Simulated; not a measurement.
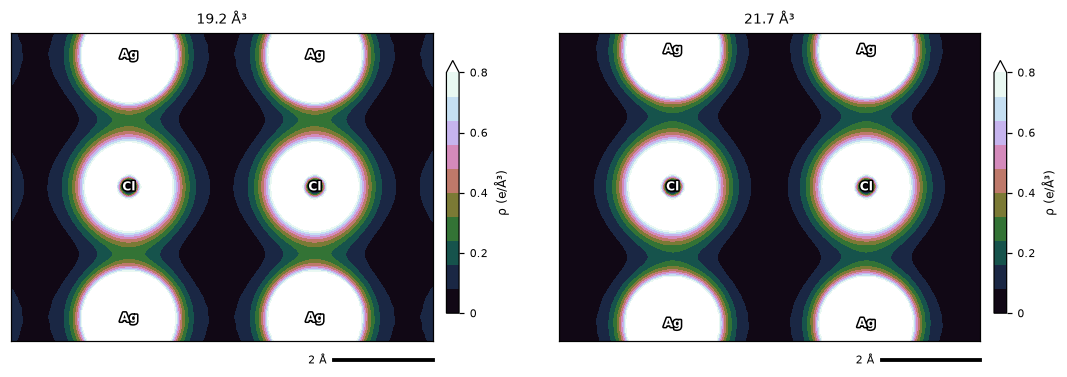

AgCl. The valence electron density of cells scaled evenly to different volumes (given per atom above each panel), on the (011̄) plane of each (indices in the axes of the cell below), at one length scale and on one colour scale.

The calculation used Kohn-Sham DFT of a periodic cell, LDA, built-in PAW.

The largest cell:

```
Ag Cl
1.0
     0.00000    2.78864    2.78864
     2.78864    0.00000    2.78864
     2.78864    2.78864    0.00000
Ag Cl
1 1
Direct
  0.00000 0.00000 0.00000
  0.50000 0.50000 0.50000
```

| volume (Å³/atom) | Ag–Cl contact in the plane (Å) | ρ at its midpoint (e/Å³) | pressure (GPa) | gap on the mesh (eV) | 
| --- | --- | --- | --- | --- |
| 19.23 | 2.679 | 0.280 | −0.2 | 0.63 | 
| 20.46 | 2.735 | ? | ? | ? | 
| 21.69 | 2.789 | 0.226 | −6.2 | 0.62 | 

**What values belong in the row with question marks?**

Over the known rows ln ρ falls by 1.95 per Å of Ag–Cl distance (the line through the two), which gives 0.251 e/Å³ at 2.735 Å; the calculation gives 0.251 e/Å³. For the pressure, a straight line in volume between the neighbouring rows gives −3.2 GPa; the calculation gives −3.8, lower because pressure rises ever faster on compression. For the gap on the mesh, a straight line in volume between the neighbouring rows gives 0.62 eV; the calculation gives 0.61.

Run times: 3 timed runs behind this (LDA single point; inputs of 2 atoms) took 1.5 to 1.7 s of wall time each, on 2 threads of Intel Xeon Platinum 8259CL (Skylake/Cascade Lake). Launch command: `dft run input.yaml --threads 2 --pin off --max-ram 5632MiB --backend cpu --events-out ev --progress --plain --runs-dir out`. The hosts were shared, so the times are rough. The program was a development build.
